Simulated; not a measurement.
**GdInCu$_{4}$: density-of-states calculation (part 2 of 3)**

GdInCu$_{4}$ (disordered cell, 18 atoms in the cell); DFT PBE, scalar-relativistic, plane waves, PAW, spin-polarised; cutoff 420 eV, 2×2×2 k-mesh, Gaussian smearing of 0.05 eV, collinear spins. The structure derives from a Materials Project entry. It belongs to a series of runs on one base structure; here: the glass on a finer mesh.

Geometry of the input (Å; fractional positions):
```
6.8659  0.0000  0.0000
0.0000  6.8659  0.0000
0.0000  0.0000  6.8659
Cu 0.3704  0.5927  0.7428
Cu 0.8998  0.2082  0.1638
Cu 0.1275  0.3722  0.9171
Cu 0.9598  0.5682  0.1595
Cu 0.3103  0.6600  0.1093
Cu 0.2199  0.3491  0.2761
Cu 0.0583  0.4609  0.5819
Cu 0.4719  0.3812  -0.0056
Cu 0.3276  0.2263  0.6381
Cu 0.8323  0.8732  0.2946
Cu 0.6551  0.7121  -0.0033
Cu -0.0038  0.1228  0.4937
Gd 0.4874  0.0460  0.2004
Gd 0.0280  0.8874  0.8863
Gd 0.6252  0.5102  0.3874
In 0.7636  0.2784  0.8051
In 0.6172  0.9022  0.6417
In 0.1892  0.7898  0.4474
```

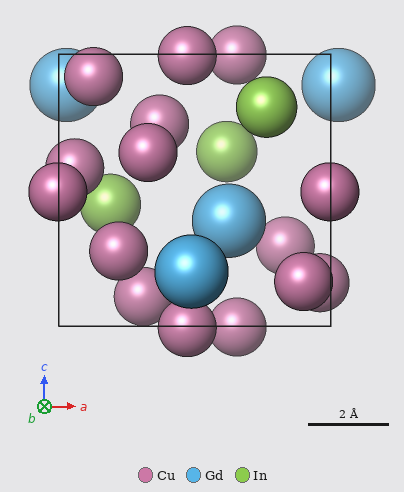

Figure 1. The structure as given in the input (spheres-only view of the cell of the calculation, along the b axis). An atom can appear more than once, as a periodic image.

### Output, continued
```
--- Forces (eV/Å), atoms counted from 1 ---
  atom   1  Cu    -0.14152997     0.44080292    -0.06440211
  atom   2  Cu    -0.06252663     0.08220725    -0.01530585
  atom   3  Cu     0.06412701    -0.27728131     0.07780679
  atom   4  Cu    -0.15624576     0.17378395     0.10849989
  atom   5  Cu    -0.11520082     0.25634866    -0.10888947
  atom   6  Cu     0.10960159    -0.10897994     0.20689507
  atom   7  Cu    -0.39443265     0.15185067    -0.05677263
  atom   8  Cu    -0.03732423    -0.00881752     0.18052062
  atom   9  Cu     0.41830292    -0.18930681    -0.10961203
  atom  10  Cu     0.16296399    -0.01964363    -0.09280232
  atom  11  Cu    -0.03755106    -0.22816145    -0.18243933
  atom  12  Cu    -0.06751498     0.15731780     0.13836265
  atom  13  Gd    -0.10284162    -0.73461709    -0.19841897
  atom  14  Gd     0.37620597    -0.00226147     0.01721439
  atom  15  Gd    -0.13507714    -0.30219992     0.49936640
  atom  16  In     0.20199716     0.27296519    -0.52982053
  atom  17  In    -0.15448543     0.15445291     0.07476444
  atom  18  In     0.07152719     0.18154172     0.05494010
  max |Σ_I F_I| component: 9.29e-5 eV/Å
--- Stress (GPa, compression-positive) ---
        1.042297      -0.803354      -0.424860
       -0.803354       1.814095      -0.549102
       -0.424860      -0.549102      -0.917200
  P = ⅓ Tr σ = 0.6464 GPa (6.464 kbar)
--- Band table (eV; the first three rows and the last of 16) ---
  k-point 0 ↑: bands = ["-99.5389", "-99.4217", "-99.3270", "-99.2811", "-99.2168", "-99.2116", "-99.2037", "-99.1780", "-99.1692", "-99.1610", ... 77 levels left out ..., "8.7923", "8.8134", "8.8217", "8.8323", "8.8383", "8.8478", "8.8524", "8.8632", "8.8966", "8.9235", "8.9520", "8.9628", "8.9715", "8.9801", "8.9870", "8.9983", "9.0054", "9.1248", "9.2712", "9.2917", "9.4291", "9.4856", "9.5299", "9.6389", "9.6531", "9.6892", "9.7280", "9.7934", "9.8800",
      "9.9251", "9.9651", "9.9899", "10.0015", "10.0307", "10.0683", "10.1268", "10.1615", "10.2027", "10.2121", "10.2674", "10.3289", "10.3601", "10.4585", "10.4786", "10.5151", "10.5364", "10.5970", "10.6119", "10.6323", "10.6990", "10.7108", "10.7393", "10.7445", "10.8064", "10.8124", "10.8769", "10.9044", "10.9226", "10.9749", "10.9777", "11.0030", "11.0467", "11.1052", "11.1376", "11.1477", "11.1799", "11.1855", "11.2459", "11.2739",
      "11.2806", "11.3367", "11.3912", "11.3996", "11.5034", "11.6039", "11.6695", "11.7525", "11.7926", "11.8291", "12.1446", "12.1778", "12.5613", "12.6981", "12.9495", "13.4805", "13.5976", "13.8791", "13.8916", "14.5100", "14.8272", "14.8774", "15.2466", "15.5279", "15.8061", "15.9760", "16.1557", "16.2235", "16.4982", "16.6090", "16.6808", "17.1037", "17.3962", "17.8295", "17.9643", "17.9928", "18.2818", "18.6707", "19.1388", "19.4016",
      "19.4716", "19.8921", "20.2079", "20.3977", "20.5918", "20.7996", "21.2028", "21.4794", "21.6805", "21.8574", "21.9947", "22.0582", "22.4392", "22.6712", "22.9081", "23.0446", "23.0992", "23.3568", "23.5008", "23.8647", "24.1017", "24.2389", "24.3580", "24.4272", "24.6578", "24.7841", "25.0101", "25.1448", "25.2461", "25.4282", "25.7495", "26.0237", "26.0780", "26.1931", "26.3647", "26.6693", "26.7626", "26.7917", "26.9564", "27.2108",
      "27.4016", "27.7165", "27.9086", "28.0363", "28.1931", "28.2841", "28.5623", "28.6781", "28.8983", "29.1965", "29.4920", "29.9135", "30.1939", "30.3374", "30.6432", "30.9278", "31.6087", "31.9256", "31.9876", "32.3731", "32.4705", "32.7249", "32.9078", "33.0982", "33.1749", "33.2665", "33.4396", "33.5554", "33.6432", "33.7495", "33.9084", "34.0038", "34.1052", "34.2768", "34.4489", "34.4907", "34.6051", "34.7259", "34.8552", "34.9279",
      "35.1525", "35.2443", "35.4845", "35.6483", "35.7016", "35.8702", "35.9445", "36.2246", "36.2957", "36.4076", "36.5156"]
  k-point 1 ↑: bands = ["-99.5389", "-99.4217", "-99.3270", "-99.2811", "-99.2168", "-99.2115", "-99.2038", "-99.1780", "-99.1692", "-99.1610", ... 77 levels left out ..., "8.7954", "8.7993", "8.8196", "8.8226", "8.8351", "8.8484", "8.8522", "8.8671", "8.8758", "8.9014", "8.9579", "8.9670", "8.9737", "8.9786", "8.9818", "9.0082", "9.0177", "9.1437", "9.2558", "9.3310", "9.4146", "9.4840", "9.5383", "9.5829", "9.6221", "9.6820", "9.7559", "9.7655", "9.7950",
      "9.9099", "9.9541", "9.9754", "10.0202", "10.0588", "10.1022", "10.1274", "10.1548", "10.2261", "10.2368", "10.2702", "10.3165", "10.3597", "10.4108", "10.4376", "10.4706", "10.5193", "10.5419", "10.6078", "10.6191", "10.6722", "10.6982", "10.7111", "10.7404", "10.8034", "10.8261", "10.8402", "10.9007", "10.9090", "10.9459", "10.9717", "11.0040", "11.0294", "11.0607", "11.0798", "11.1070", "11.1689", "11.2106", "11.2289", "11.2624",
      "11.3099", "11.3387", "11.3694", "11.4078", "11.4408", "11.4988", "11.5503", "11.7718", "11.7846", "11.9009", "12.3365", "12.8693", "12.9054", "12.9887", "13.2852", "13.5929", "13.7918", "14.1049", "14.1809", "14.2405", "14.4405", "15.0291", "15.1312", "15.3225", "15.4144", "15.7885", "15.8528", "16.2201", "16.3902", "16.6616", "16.8736", "17.0273", "17.2664", "17.5574", "18.0732", "18.2848", "18.6320", "19.0646", "19.0784", "19.4298",
      "19.8764", "19.9159", "20.1595", "20.2681", "20.6635", "20.8615", "20.9538", "21.0475", "21.3382", "21.4787", "21.6316", "21.9131", "22.1171", "22.2716", "22.5380", "22.5864", "22.8488", "23.1957", "23.3768", "23.4847", "23.7901", "23.8965", "24.2616", "24.5192", "24.7663", "24.8865", "25.1893", "25.2883", "25.4935", "25.6401", "25.8651", "25.9827", "26.4606", "26.5734", "26.8609", "26.9899", "27.3768", "27.3897", "27.8307", "27.9521",
      "28.2572", "28.4886", "28.6147", "28.6857", "28.9673", "29.0679", "29.3627", "29.4557", "29.5762", "29.7546", "29.8799", "30.0070", "30.0558", "30.3765", "30.4410", "30.6236", "30.6512", "30.6832", "30.8521", "30.9526", "31.5523", "31.6464", "31.8322", "32.1417", "32.1926", "32.4283", "32.5652", "32.5937", "32.8481", "33.1126", "33.2564", "33.3191", "33.4545", "33.8166", "33.9906", "34.1647", "34.2935", "34.5509", "34.9008", "34.9912",
      "35.2323", "35.5261", "35.5351", "35.7114", "35.8349", "35.9190", "36.2852", "36.5981", "36.7902", "36.9970", "37.0854"]
  k-point 2 ↑: bands = ["-99.5389", "-99.4217", "-99.3270", "-99.2811", "-99.2168", "-99.2116", "-99.2037", "-99.1780", "-99.1692", "-99.1610", ... 77 levels left out ..., "8.7969", "8.8109", "8.8166", "8.8192", "8.8321", "8.8493", "8.8536", "8.8608", "8.8626", "8.9012", "8.9404", "8.9649", "8.9763", "8.9824", "8.9940", "9.0018", "9.0116", "9.0738", "9.1356", "9.3993", "9.4290", "9.4627", "9.5000", "9.5792", "9.6554", "9.7192", "9.7381", "9.7769", "9.8117",
      "9.8852", "9.9511", "9.9981", "10.0169", "10.0670", "10.0945", "10.1311", "10.1578", "10.1772", "10.2214", "10.2830", "10.3490", "10.3693", "10.4034", "10.4654", "10.4809", "10.5125", "10.5313", "10.5800", "10.6242", "10.6755", "10.6989", "10.7250", "10.7680", "10.7969", "10.8166", "10.8495", "10.9302", "10.9562", "10.9911", "11.0174", "11.0378", "11.0708", "11.0957", "11.1093", "11.1446", "11.1656", "11.2050", "11.2256", "11.2633",
      "11.2754", "11.3009", "11.3777", "11.4242", "11.4787", "11.5272", "11.5726", "11.5874", "11.7593", "11.9535", "12.3889", "12.8136", "13.0830", "13.1864", "13.2582", "13.5175", "13.7044", "13.8851", "14.0168", "14.2197", "14.5278", "14.8090", "15.1556", "15.4409", "15.7179", "15.7764", "15.9479", "16.1565", "16.3609", "16.5290", "16.9362", "17.0732", "17.3127", "17.8104", "18.0336", "18.0868", "18.4586", "18.6045", "18.9677", "19.5029",
      "19.6905", "20.0119", "20.0954", "20.3788", "20.6113", "20.6714", "20.9971", "21.3334", "21.4230", "21.5143", "21.9566", "22.1267", "22.1959", "22.2933", "22.4278", "22.7199", "22.8609", "22.9536", "23.0903", "23.4616", "23.7782", "23.8909", "23.9873", "24.2868", "24.4597", "24.8578", "24.9845", "25.2514", "25.6826", "25.8002", "26.1689", "26.5149", "26.6105", "26.6768", "26.9025", "27.0863", "27.3421", "27.8366", "27.9329", "28.1190",
      "28.3054", "28.4448", "28.6680", "28.7242", "28.9253", "29.0918", "29.1717", "29.2991", "29.3753", "29.5397", "29.7515", "29.8648", "29.9902", "30.1308", "30.3574", "30.5379", "30.7323", "30.9930", "31.1322", "31.2993", "31.3708", "31.4443", "31.8467", "31.9377", "32.0611", "32.2618", "32.3735", "32.7036", "32.8568", "32.9990", "33.3105", "33.6399", "33.7247", "33.8957", "34.1570", "34.3567", "34.5180", "34.7256", "34.8126", "35.0275",
      "35.2549", "35.4038", "35.6605", "35.7490", "35.9098", "36.1542", "36.3115", "36.4291", "36.6790", "36.8345", "36.9440"]
  k-point 7 ↓: bands = ["-99.5176", "-99.4089", "-99.3008", "-99.2692", "-99.2076", "-99.1919", "-99.1886", "-99.1630", "-99.1557", "-99.1484", ... 77 levels left out ..., "9.4869", "9.5131", "9.5891", "9.6435", "9.7111", "9.7213", "9.8186", "9.8411", "9.8876", "9.8956", "9.9724", "9.9877", "10.0227", "10.0804", "10.1364", "10.1635", "10.1949", "10.2535", "10.3037", "10.3695", "10.4147", "10.4261", "10.4903", "10.5198", "10.5749", "10.5900", "10.6590", "10.6629", "10.7230",
      "10.7328", "10.7676", "10.7911", "10.8234", "10.8442", "10.9020", "10.9101", "10.9170", "10.9770", "10.9991", "11.0228", "11.0394", "11.0796", "11.1037", "11.1533", "11.1590", "11.1911", "11.2138", "11.2747", "11.3053", "11.3523", "11.3578", "11.4102", "11.4548", "11.4885", "11.5365", "11.6896", "13.0344", "13.1114", "13.3145", "13.4358", "13.5377", "13.6756", "13.6883", "13.7621", "13.8643", "13.9059", "13.9324", "13.9626", "13.9833",
      "14.0038", "14.0104", "14.0229", "14.0387", "14.0512", "14.0752", "14.1023", "14.1324", "14.1513", "14.1633", "14.1750", "14.2157", "14.2572", "14.2668", "14.2855", "14.3329", "14.3841", "14.5374", "14.6923", "14.7329", "15.1030", "15.1657", "15.3787", "15.4624", "15.7722", "15.9605", "16.0660", "16.4359", "16.5135", "16.8591", "17.2450", "17.4937", "17.8423", "18.3506", "18.5682", "18.6761", "18.7787", "19.2447", "19.4566", "19.7087",
      "19.7556", "19.9557", "20.0156", "20.5933", "20.7284", "21.0510", "21.1894", "21.3505", "21.6735", "21.9179", "21.9437", "22.2323", "22.5493", "22.8167", "22.9312", "23.3212", "23.3910", "23.6773", "23.9176", "24.1181", "24.2247", "24.3102", "24.6506", "24.7925", "24.9517", "25.1544", "25.6583", "25.9364", "26.1098", "26.4008", "26.8214", "26.9172", "27.1604", "27.3258", "27.6619", "27.8020", "27.9444", "28.1477", "28.3597", "28.5238",
      "28.5597", "28.8257", "28.9730", "29.1662", "29.3473", "29.4235", "29.6253", "29.7463", "29.8060", "30.0048", "30.0471", "30.2506", "30.5988", "30.8129", "30.9446", "31.0242", "31.1928", "31.3935", "31.5781", "31.6983", "31.9000", "32.1598", "32.4022", "32.5418", "32.6346", "32.7891", "32.8480", "33.0048", "33.0614", "33.2668", "33.3548", "33.4132", "33.5201", "33.6645", "33.7911", "33.9391", "34.0155", "34.2101", "34.2772", "34.5064",
      "34.6358", "34.7279", "34.9392", "35.0688", "35.1578", "35.3113", "35.4406", "35.6468", "35.8967", "36.1128", "36.2057"]
--- Löwdin populations: 18 sites ---
  site symbol       q [e]    m [muB]
     0     Cu     18.6464     0.0093
     1     Cu     18.7252    -0.0015
     2     Cu     18.7317     0.0129
     3     Cu     18.7344     0.0129
     4     Cu     18.6879     0.0054
     5     Cu     18.7490     0.0092
     6     Cu     18.6280     0.0051
     7     Cu     18.6652     0.0056
     8     Cu     18.6849    -0.0098
     9     Cu     18.5906     0.0149
    10     Cu     18.6187     0.0035
    11     Cu     18.5762     0.0008
    12     Gd     18.0756     7.2936
    13     Gd     17.9604     7.3458
    14     Gd     18.0300     7.2896
    15     In     13.8339     0.0192
    16     In     13.5836     0.0165
    17     In     13.8579     0.0613
  spilling = 0.005047 (of n_electrons = 321.000000)
```

Run time: the PBE single point behind this (18 atoms in its input) took 56 s on 8 threads of Arm Neoverse V1, with a peak memory of 3.3 GiB. Launch command: `dft run input.yaml --threads 8 --pin off --max-ram 14336MiB --backend cpu --events-out ev --progress --plain --runs-dir out`. The host was shared, and the program was a development build.
